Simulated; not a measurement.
# Geometry relaxation, with input and output: PbS

The run: geometry relaxation of PbS (4 atoms in the cell). Method and program: DFT, PBE, dispersion d4, plane waves, PAW, no spin polarisation.

The structure derives from an entry of the Crystallography Open Database.

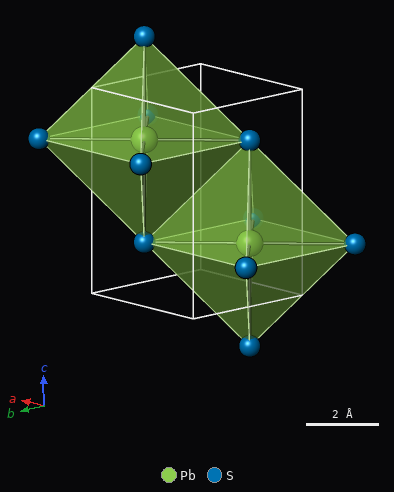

**Figure 1.** The starting structure (polyhedral view of the cell of the calculation, seen at an oblique angle; polyhedra are completed across the faces of the cell).

## The input
```yaml
crystal:
  lattice:
    - [2.9590534504, -2.9645926993, 0.1814803351]
    - [2.9590534504, 2.9645926993, 0.1814803351]
    - [-0.3641964991, 0.0, 5.9387847248]
  atoms:
    - { symbol: Pb, position: [0.7500168829, 0.7500168829, 0.74992997] }
    - { symbol: Pb, position: [0.2499831171, 0.2499831171, 0.25007003] }
    - { symbol: S, position: [0.2500274686, 0.2500274686, 0.7497205563] }
    - { symbol: S, position: [0.7499725314, 0.7499725314, 0.2502794437] }
basis:
  ecutwfc: "400 eV"
kpoints:
  mp_grid: { grid: [8, 8, 6] }
hamiltonian:
  xc: pbe
  dispersion: d4
scf:
  occupations: { method: gaussian, width: 0.02 }
output:
  forces: true
  eigenvalues: true
  stress: true
relax:
  adjacent_minimum: "off"
  f_tol: 0.005
  max_steps: 80
  cell: { stress_tol: 0.05 }
accuracy: medium
```

Run on 2 threads of AMD EPYC (Zen 3), 64 GiB of memory available, shared host.

Launch command:
```bash
dft run input.yaml --threads 2 --pin off --max-ram 4096MiB --backend cpu --events-out ev --progress --plain --runs-dir out
```

## The program's output
```
Warning: basis.ecutwfc = 400 eV is below the records' recommended 420 eV, and the density's cutoff is lower with it unless basis.ecutrho_ratio is high enough to keep the records' density cutoff: compare with a run at a higher cutoff
Engine: dft, x86_64-unknown-linux-gnu
Pseudopotentials: kind: paw
Pseudopotential: Pb, paw, valence charge 14, recommended cutoff 420 eV (normal), Pb.paw
Pseudopotential: S, paw, valence charge 6, recommended cutoff 420 eV (normal), S.paw
Functional definition: PBE
  parameter kappa = 0.804
  parameter beta = 0.06672455060314922
  exchange = pbe_x(kappa = kappa, mu = beta*pi^2/3)
  correlation = pbe_c(beta = beta)
Crystal: 4 atoms, lattice volume = 104.587 Å³
Basis set: ecut = 400 eV, 1891 PW (Γ), exchange–correlation on 60×60×80 points (8 copies of the dense FFT grid, shifted against one another)
Bands: 24, of which v1, the nominal top of the filled ones, is band 20 counted from 1 (19 counted from 0)
Symmetry: 4 space group operations
Space group: C2/m (ITA 12), of the structure as read, at distance tolerance 4.7e-5 Å
k-points: 114 of 384
Non-local potential: Pb, projectors of the file, l = 0: 2, l = 1: 2, l = 2: 2, l = 3: 2
Non-local potential: S, projectors of the file, l = 0: 2, l = 1: 2, l = 2: 2
PAW form: soft (Blöchl's): semilocal exchange-correlation on the pseudo side does not see the compensation charge
PAW one-centre angular grid: Pb, 590 points (default); XC on 64 Gauss nodes
PAW one-centre angular grid: S, 110 points (default); XC on 64 Gauss nodes
Initial density: superposition of atomic densities (neutral atoms: chi_scale 0, normalization atom), corrected by the library's trained network
Initial wavefunctions: pseudopotential atomic-orbital guess
Functional: x = pbe(κ = 0.804, μ = 0.2195149727645171), c = pbe(β = 0.06672455060314922)
SCF iter   1: F=—  HF=-25620.630298 eV  |F-HF|=—  |Δ(HF+E_count)|=         —  Δρ=8.04e-4  dr2=9.81e-4  ethr=1.77e-3  ⟨swp⟩=6.8  Hψ=13380  notcnv=0
preconditioner: auto → Resta (q_TF=auto, 2.324 Å⁻¹)  ε∞=3.6  [insulator: Δε(μ)=0.372 eV  Ē_g=14.125 eV  σ=0.020 eV  W_gap=1.00  n_scr=20 (ndim 8)  ℏωp=23.0 eV  f_vac=0.000  D(μ)=0.00/eV (n_scr^D=0)  ε∞_Penn≈3.6]
SCF iter   2: F=—  HF=-25620.627708 eV  |F-HF|=—  |Δ(HF+E_count)|=   2.59e-3  Δρ=4.34e-4  dr2=1.83e-4  ethr=2.45e-6  ⟨swp⟩=2.2  Hψ=6132  notcnv=0
SCF iter   3: F=—  HF=-25620.627790 eV  |F-HF|=—  |Δ(HF+E_count)|=   8.26e-5  Δρ=1.52e-4  dr2=1.78e-5  ethr=4.57e-7  ⟨swp⟩=2.0  Hψ=3658  notcnv=0
SCF iter   4: F=—  HF=-25620.627690 eV  |F-HF|=—  |Δ(HF+E_count)|=   1.00e-4  Δρ=5.04e-5  dr2=3.21e-6  ethr=4.44e-8  ⟨swp⟩=2.4  Hψ=3756  notcnv=0
SCF iter   5: F=—  HF=-25620.627693 eV  |F-HF|=—  |Δ(HF+E_count)|=   2.71e-6  Δρ=1.49e-5  dr2=2.20e-7  ethr=8.02e-9  ⟨swp⟩=2.0  Hψ=3832  notcnv=0
SCF iter   6: F=-25620.627693 eV  HF=-25620.627693 eV  |F-HF|=5.47e-9  |Δ(HF+E_count)|=   2.96e-7  Δρ=2.00e-6  dr2=3.73e-9  ethr=2.50e-10  ⟨swp⟩=5.6  Hψ=12307  notcnv=0
SCF 1 converged in 6 iterations: F = -25620.627693 eV  dr2 = 3.73e-9
  greatest PAW one-centre occupation: 0.982 electrons in one spin orbital (limit 2), on the Pb atom at site 1 (counted from 0), in its partial waves of l = 2
relax step   1: F+E_penalty+E_count = -25620.62769293 eV  Δ(F+E_penalty+E_count) = +0.000e0 eV  max|allowed force component| = 1.950e-3 eV/Å  Δτ_max = 0.0000 Å  P = +0.016 GPa  Ω = 104.587 Å³  (6 SCF iters, dr2 threshold 1.00e-7 eV, accepted)
Crystal: 4 atoms, lattice volume = 104.631 Å³
Initial density: handed on by an earlier stage of this run
Initial wavefunctions: those handed on with the density
iter 1 solved again at ethr=2.86e-8 eV; its pass at ethr=3.10e-3 eV (dr2=1.14e-5 eV) is discarded
SCF iter   1: F=—  HF=-25620.628089 eV  |F-HF|=—  |Δ(HF+E_count)|=         —  Δρ=1.52e-4  dr2=3.22e-5  ethr=2.86e-8  ⟨swp⟩=3.0  Hψ=18762  notcnv=0
eigensolver tolerance schedule calibrated: the retry pair's looser diagonalisation under-reported the residual by θ = 0.64 (0.13/decade); ethr = c·dr2/N_el runs at the constant in force after the calibration composes with the one it found (an armed cap, an earlier calibration), c = 6.1e-2
preconditioner: auto → Resta (q_TF=auto, 2.324 Å⁻¹)  ε∞=3.6  [insulator: Δε(μ)=0.367 eV  Ē_g=14.124 eV  σ=0.020 eV  W_gap=1.00  n_scr=20 (ndim 8)  ℏωp=23.0 eV  f_vac=0.000  D(μ)=0.00/eV (n_scr^D=0)  ε∞_Penn≈3.6]
SCF iter   2: F=—  HF=-25620.627967 eV  |F-HF|=—  |Δ(HF+E_count)|=   1.22e-4  Δρ=8.71e-5  dr2=1.10e-5  ethr=2.86e-8  ⟨swp⟩=2.4  Hψ=3751  notcnv=0
SCF iter   3: F=-25620.627963 eV  HF=-25620.627963 eV  |F-HF|=8.77e-9  |Δ(HF+E_count)|=   4.41e-6  Δρ=8.14e-6  dr2=5.69e-8  ethr=2.63e-10  ⟨swp⟩=4.2  Hψ=13333  notcnv=0
SCF 2 converged in 3 iterations: F = -25620.627963 eV  dr2 = 5.69e-8
relax step   2: F+E_penalty+E_count = -25620.62796280 eV  Δ(F+E_penalty+E_count) = -2.699e-4 eV  max|allowed force component| = 1.696e-3 eV/Å  Δτ_max = 0.0009 Å  P = -0.010 GPa  Ω = 104.631 Å³  energy of the carried Pulay correction = -4.324e-6 eV  (3 SCF iters, dr2 threshold 1.73e-7 eV, accepted)
Crystal: 4 atoms, lattice volume = 104.611 Å³
iter 1 solved again at ethr=1.65e-9 eV; its pass at ethr=3.10e-3 eV (dr2=6.61e-7 eV) is discarded
SCF iter   1: F=—  HF=-25620.628104 eV  |F-HF|=—  |Δ(HF+E_count)|=         —  Δρ=3.56e-5  dr2=1.42e-6  ethr=1.65e-9  ⟨swp⟩=3.0  Hψ=18420  notcnv=0
preconditioner: auto → Resta (q_TF=auto, 2.324 Å⁻¹)  ε∞=3.6  [insulator: Δε(μ)=0.366 eV  Ē_g=14.125 eV  σ=0.020 eV  W_gap=1.00  n_scr=20 (ndim 8)  ℏωp=23.0 eV  f_vac=0.000  D(μ)=0.00/eV (n_scr^D=0)  ε∞_Penn≈3.6]
SCF iter   2: F=—  HF=-25620.627991 eV  |F-HF|=—  |Δ(HF+E_count)|=   1.14e-4  Δρ=2.01e-5  dr2=4.76e-7  ethr=1.65e-9  ⟨swp⟩=2.5  Hψ=3967  notcnv=0
SCF iter   3: F=-25620.627990 eV  HF=-25620.627990 eV  |F-HF|=5.33e-9  |Δ(HF+E_count)|=   1.73e-7  Δρ=2.59e-6  dr2=8.66e-9  ethr=3.12e-11  ⟨swp⟩=3.6  Hψ=11954  notcnv=0
SCF 3 converged in 3 iterations: F = -25620.627990 eV  dr2 = 8.66e-9
relax step   3: F+E_penalty+E_count = -25620.62799046 eV  Δ(F+E_penalty+E_count) = -2.767e-5 eV  max|allowed force component| = 1.169e-3 eV/Å  Δτ_max = 0.0004 Å  P = +0.001 GPa  Ω = 104.611 Å³  energy of the carried Pulay correction = -2.384e-6 eV  (3 SCF iters, dr2 threshold 1.25e-8 eV, accepted)
Initial wavefunctions: pseudopotential atomic-orbital guess (no wavefunctions were taken with the density)
iter 1 solved again at ethr=1.80e-7 eV; its pass at ethr=3.10e-3 eV (dr2=7.19e-5 eV) is discarded
SCF iter   1: F=—  HF=-25620.628105 eV  |F-HF|=—  |Δ(HF+E_count)|=         —  Δρ=3.90e-6  dr2=1.72e-8  ethr=1.80e-7  ⟨swp⟩=3.3  Hψ=21543  notcnv=0
eigensolver tolerance schedule: the retry pair's looser diagonalisation over-reported the residual by 4177.81 of it (diagonalisation noise at 0.32 of the residual, at the tolerance the schedule requests for it); recorded, not acted on — ethr = c·dr2/N_el stays at c = 1.0e-1
SCF iter   2: F=—  HF=-25620.627994 eV  |F-HF|=—  |Δ(HF+E_count)|=   1.11e-4  Δρ=1.36e-6  dr2=1.24e-9  ethr=4.30e-11  ⟨swp⟩=2.8  Hψ=5841  notcnv=0
SCF iter   3: F=—  HF=-25620.627994 eV  |F-HF|=—  |Δ(HF+E_count)|=  4.44e-10  Δρ=7.91e-7  dr2=3.96e-10  ethr=3.10e-12  ⟨swp⟩=2.2  Hψ=3414  notcnv=0
SCF iter   4: F=-25620.627994 eV  HF=-25620.627994 eV  |F-HF|=3.64e-12  |Δ(HF+E_count)|=  3.35e-10  Δρ=1.11e-7  dr2=1.59e-11  ethr=1.00e-12  ⟨swp⟩=3.5  Hψ=12199  notcnv=0
SCF 4 converged in 4 iterations: F = -25620.627994 eV  dr2 = 1.59e-11
relax step   4: F+E_penalty+E_count = -25620.62799432 eV  Δ(F+E_penalty+E_count) = -3.853e-6 eV  max|allowed force component| = 1.173e-3 eV/Å  Δτ_max = 0.0000 Å  P = +0.001 GPa  Ω = 104.611 Å³  stress off target by 9.54e-4 GPa  SCF on the basis re-selected at this cell (its energy is not comparable with the rows above)  (4 SCF iters)
```

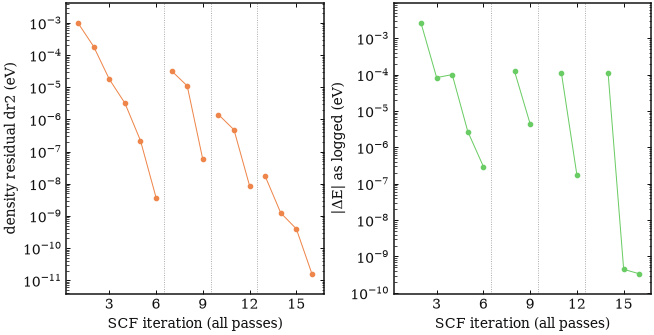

**Figure 2.** Convergence of the self-consistent field: density residual dr2 and size of the energy change against the SCF iteration. The dotted lines part the SCF passes of the relaxation: geometry steps, rejected trials and re-solves on a re-selected basis. The passes take 6, 3, 3 and 4 iterations.

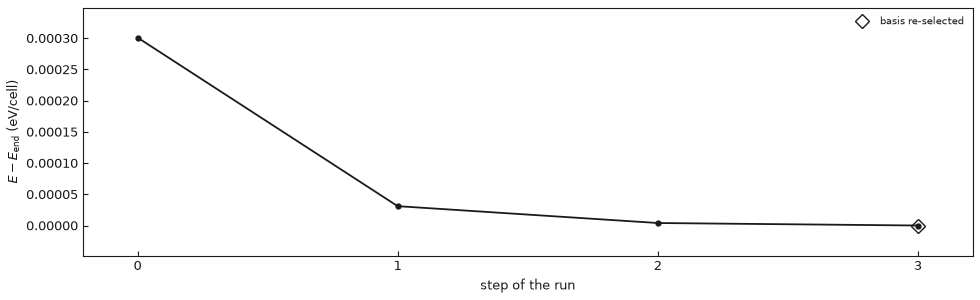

**Figure 3.** Progress of the relaxation, step by step (the first geometry is step 0 here and step 1 in the log). The energy falls by 0.3 meV per cell of the calculation in 2 geometry steps. Largest force component: 0.0019 eV/Å at the start, 0.0012 eV/Å at the end. The pressure goes from 0.02 to 0.00 GPa. The atoms keep their places relative to the cell (all moves are under 0.005 Å). Among the contacts that change: Pb1–S4 2.977 → 2.970 Å. The space group (tolerance 0.01 Å) goes from I4/mmm (No. 139) to Fm-3m (No. 225). A last SCF at the same geometry on a re-selected plane-wave basis shifts the energy by next to nothing (0.0 meV per cell of the calculation). (Atoms are counted from 1 in the order of the input.)

```
basis re-selected at this cell: Δ(F+E_penalty+E_count) = -3.853e-6 eV, ΔP = +0.000 GPa vs the last step (what re-selecting the basis moved, of the pressure what is left beyond the Pulay correction that the steps carried, after the strain that the cell walked since its last selection, with what the two solves' SCF thresholds leave and, on support functions, any second-order correction that the steps lacked; it is no measure of the basis error at this ecutwfc). This SCF's stress stands 9.54e-4 GPa from its target on what of the cell is left free (relax.cell.stress_tol is 5.00e-2 GPa) and its largest allowed force component is 1.17e-3 eV/Å (relax.f_tol is 5.00e-3 eV/Å): within both
SCF converged after 4 iterations
Free energy (F): -25620.627994 eV
Harris-Foulkes:  -25620.627994 eV  (|F-HF|=3.64e-12)
Internal energy: -25620.627994 eV  (E = F + TS)
E sigma→0 (E₀):  -25620.627994 eV
Fermi energy:    8.596500 eV
--- Per-component energies (eV) ---
  E_band       = -111.679566
  E_kinetic    = 787.264907
  E_local      = -2446.689575  (includes V_loc(G=0)·N_el)
  E_nonlocal   = 757.150176
  E_hartree    = 951.205048
  E_xc         = -637.166847
  E_vxc        = -441.115805  (∫ρ·V_xc dr)
  E_paw        = -22006.757050  (= ΣΔE_a)
  E_vpaw       = -670.699445  (= ΣTr[D̂ρ^β])
  E_aug_tail   = 0.000135  (compensation charges beyond the density's cutoff)
  E_ewald      = -3024.123731
  E_disp       = -1.511057  (pairwise vdW)
  E_smearing   = -0.000000  (= −TS)
  E_closure    = 0.000000  (closes the sum)
  Σ components = -25620.627994   (vs F -25620.627994, Δ=0.00e0)
--- Forces (eV/Å), atoms counted from 1 ---
  atom   1  Pb    -0.00001676     0.00000000     0.00064630
  atom   2  Pb     0.00001676     0.00000000    -0.00064630
  atom   3  S     -0.00011370     0.00000000     0.00117327
  atom   4  S      0.00011370    -0.00000000    -0.00117327
  max |Σ_I F_I| component: 1.36e-20 eV/Å
--- Stress (GPa, compression-positive) ---
        0.000392       0.000000      -0.000037
        0.000000       0.000384       0.000000
       -0.000037       0.000000       0.000951
  P = ⅓ Tr σ = 0.0006 GPa (0.006 kbar)
--- Band table (eV; the first three rows and the last of 114) ---
  k-point 0: bands = ["-8.5528", "-8.4411", "-8.4161", "-8.4161", "-8.4159", "-8.4002", "-8.3999", "-8.3744", "-8.3558", "-8.3558", "-5.1645", "-3.5041", "1.2253", "2.3790", "3.2330", "4.9830", "4.9830", "6.2471", "6.2471", "6.2490", "12.2749", "13.6139", "13.6193", "13.6193"]
  k-point 1: bands = ["-8.5384", "-8.4394", "-8.4176", "-8.4122", "-8.4122", "-8.4053", "-8.3982", "-8.3761", "-8.3600", "-8.3600", "-5.0848", "-3.6561", "1.0796", "2.1195", "3.8359", "5.0609", "5.0609", "6.1562", "6.1562", "6.6612", "12.3698", "12.3725", "13.4038", "13.4038"]
  k-point 2: bands = ["-8.5016", "-8.4348", "-8.4236", "-8.4222", "-8.4016", "-8.4016", "-8.3935", "-8.3808", "-8.3715", "-8.3715", "-4.8485", "-4.0344", "1.0029", "1.6173", "5.1763", "5.2786", "5.2786", "5.9115", "5.9115", "7.3175", "10.7567", "12.1537", "12.6652", "13.2287"]
  k-point 113: bands = ["-8.5089", "-8.5089", "-8.3998", "-8.3998", "-8.3997", "-8.3997", "-8.3987", "-8.3987", "-8.3555", "-8.3555", "-3.4637", "-3.4637", "0.4840", "0.4840", "3.9991", "3.9991", "4.0024", "4.0024", "7.3878", "7.3878", "10.5995", "10.5995", "13.0677", "13.0677"]
--- Relaxed structure (3 steps of the walk, 3 accepted, 1 SCFs on fresh bases) ---
  F+E_penalty+E_count = -25620.62799432 eV   max|allowed force component| = 1.173e-3 eV/Å   (the final SCF, on the basis selected at the relaxed cell)
  cell:  # Å, volume = 104.6113 Å³
    - [2.9624902199514587, -2.968056230868889, 0.18168312937711412]
    - [2.9624902199514587, 2.968056230868889, 0.1816831293771141]
    - [-0.36345127305632, -2.7559413624973795e-18, 5.926373068306802]
  atoms:
    - { symbol: Pb, position: [0.7499990686295002, 0.7499990686295002, 0.7499511208968075] }
    - { symbol: Pb, position: [0.2500009313704997, 0.2500009313704997, 0.2500488791031927] }
    - { symbol: S, position: [0.2500059270267594, 0.2500059270267594, 0.7498423502919042] }
    - { symbol: S, position: [0.7499940729732405, 0.7499940729732405, 0.25015764970809584] }
```

## Trajectory as extended XYZ (Å, eV, eV/Å), 4 frames, from step=1 to step=4
```
4
Lattice="2.9591 -2.9646 0.1815 2.9591 2.9646 0.1815 -0.3642 0.0000 5.9388" Properties=species:S:1:pos:R:3:forces:R:3 step=1 energy=-25620.62769 pressure_GPa=0.02
Pb    4.1656    0.0000    4.7259   -0.0001   0.0000   0.0008
Pb    1.3884    0.0000    1.5758    0.0001   0.0000  -0.0008
S     1.2066    0.0000    4.5432   -0.0003   0.0000   0.0019
S     4.3473    0.0000    1.7586    0.0003   0.0000  -0.0019
4
Lattice="2.9636 -2.9692 0.1817 2.9636 2.9692 0.1817 -0.3632 0.0000 5.9231" Properties=species:S:1:pos:R:3:forces:R:3 step=2 energy=-25620.62796 pressure_GPa=-0.01
Pb    4.1729    0.0000    4.7143    0.0000   0.0000   0.0017
Pb    1.3910    0.0000    1.5723    0.0000   0.0000  -0.0017
S     1.2094    0.0000    4.5324   -0.0001   0.0000   0.0010
S     4.3546    0.0000    1.7542    0.0001   0.0000  -0.0010
4
Lattice="2.9625 -2.9681 0.1817 2.9625 2.9681 0.1817 -0.3635 0.0000 5.9264" Properties=species:S:1:pos:R:3:forces:R:3 step=3 energy=-25620.62799 pressure_GPa=0.00
Pb    4.1712    0.0000    4.7170    0.0000   0.0000   0.0006
Pb    1.3904    0.0000    1.5727    0.0000   0.0000  -0.0006
S     1.2087    0.0000    4.5347   -0.0001   0.0000   0.0012
S     4.3528    0.0000    1.7550    0.0001   0.0000  -0.0012
4
Lattice="2.9625 -2.9681 0.1817 2.9625 2.9681 0.1817 -0.3635 0.0000 5.9264" Properties=species:S:1:pos:R:3:forces:R:3 step=4 energy=-25620.62799 pressure_GPa=0.00
Pb    4.1712    0.0000    4.7170    0.0000   0.0000   0.0006
Pb    1.3904    0.0000    1.5727    0.0000   0.0000  -0.0006
S     1.2087    0.0000    4.5347   -0.0001   0.0000   0.0012
S     4.3528    0.0000    1.7550    0.0001   0.0000  -0.0012
```

## Results in brief

| quantity | value |
| --- | --- |
| outcome | converged |
| space group (tolerance 0.01 Å) | I4/mmm (139) → Fm-3m (225) |
| electrons treated | 40 |
| free energy | −25620.6280 eV |
| Fermi energy | 8.597 eV |
| gap on the k-point mesh | 0.37 eV |
| pressure | 0.00 GPa |
| final volume | 104.61 Å³ |
| largest force (length of the vector) at the end | 0.001 eV/Å |
| final cell | a = 4.197 Å, b = 4.197 Å, c = 5.938 Å, α = 90.00°, β = 90.00°, γ = 90.00° |
| wall time | 27 s (CPU time 53 s) |
| peak memory | 0.65 GiB |

Settings noted for this run: basis.ecutwfc set to 400 eV (from 420); hamiltonian.dispersion set to d4 (from d3bj); accuracy set to medium. These settings are looser than, or depart from, a standard set-up, so the numbers are not reference values for this system. Notes on the run: the cutoff is below the recommended one. Spin–orbit coupling is left out, which matters for Pb.
